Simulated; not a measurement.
**InGaN₂: density, localisation and related maps**

```yaml
crystal:
  lattice:
    - [3.35356, 0.00000, 0.00000]
    - [-1.67678, 2.90426, 0.00000]
    - [0.00000, 0.00000, 5.49971]
  atoms:
    - { symbol: In, position: [0.00000, 0.00000, 0.99711] }
    - { symbol: Ga, position: [0.66667, 0.33333, 0.49592] }
    - { symbol: N, position: [0.66667, 0.33333, 0.14601] }
    - { symbol: N, position: [0.00000, 0.00000, 0.56620] }
```

Space group P3m1; a structure from a database of computed crystals, not necessarily the ambient phase; changed on purpose from its base cell (atom 4 (N) moved -0.200 A along Cartesian [0 0 1]); not relaxed (largest force 2.0 eV/Å).

These are results of DFT PBEsol, scalar-relativistic, plane waves, PAW, not measurements.

In a PAW calculation such maps are meaningful between the atoms, not at the nuclei.

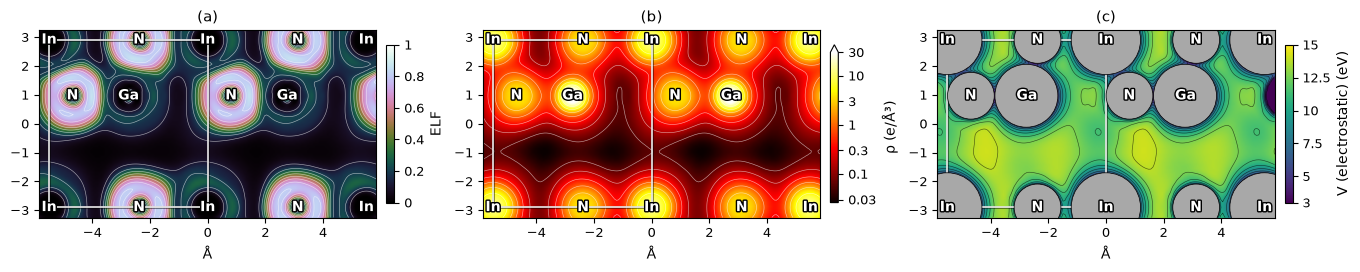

Figure 1. (a) electron localisation function; (b) valence charge density (pseudo); (c) electrostatic potential (local pseudopotential plus Hartree) felt by an electron on the (110) plane of the conventional cell. Grey discs cover the atomic cores in the potential map.

Question: Read the bonding off the picture.

Answer: Atoms in the plane: In, Ga and N.
Ga–N (1.92 Å): ρ at the midpoint is about 0.8 e/Å³; the ELF peaks at about 0.85 in the valence shell of N, 0.6 Å from its nucleus, and is about 0.45 at the midpoint.
In–N (2.10 Å): ρ is about 0.65 e/Å³ halfway; the ELF peaks at about 0.85 in the valence shell of N, 0.7 Å from its nucleus, and is about 0.25 at the midpoint (no shared electron pair shows on this line).
Ga–N (1.97 Å): ρ is about 0.7 e/Å³ halfway; the ELF peaks at about 0.85 in the valence shell of N, 0.7 Å from its nucleus, and is about 0.45 at the midpoint.
In–N (2.37 Å): ρ is about 0.4 e/Å³ halfway; the ELF peaks at about 0.80 in the valence shell of N, 0.7 Å from its nucleus, and is about 0.25 at the midpoint; no localised pair shows between them.
Between the atoms the lowest density in this plane is 0.03 e/Å³.
Outside the cores the potential energy rises away from the atoms and is highest about 2.0 Å from the nearest atoms; its zero is arbitrary.

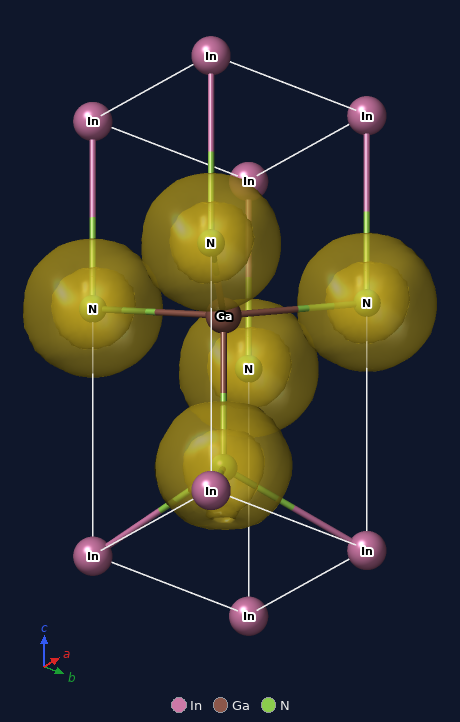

Figure 2. Isosurface of the electron localisation function at 0.75 (yellow), seen at an oblique angle. Core shells and regions of very low density are left out. Sticks mark near contacts.

Question: Describe the localisation domains.

Answer: At this value the surface marks out two regions wrapped around N (the valence shell of each), counted in one cell of 4 atoms. Any copies at cell faces, edges or corners count once.

The PBEsol single point behind this (4 atoms in its input) took 8 s on one thread of Intel Xeon 6975P-C (Granite Rapids), with a peak memory of 0.45 GiB. Launch command: `dft run input.yaml --threads 1 --pin off --max-ram 2560MiB --backend cpu --events-out ev --progress --plain --runs-dir out`. The host was shared with other jobs. The program was a development build.
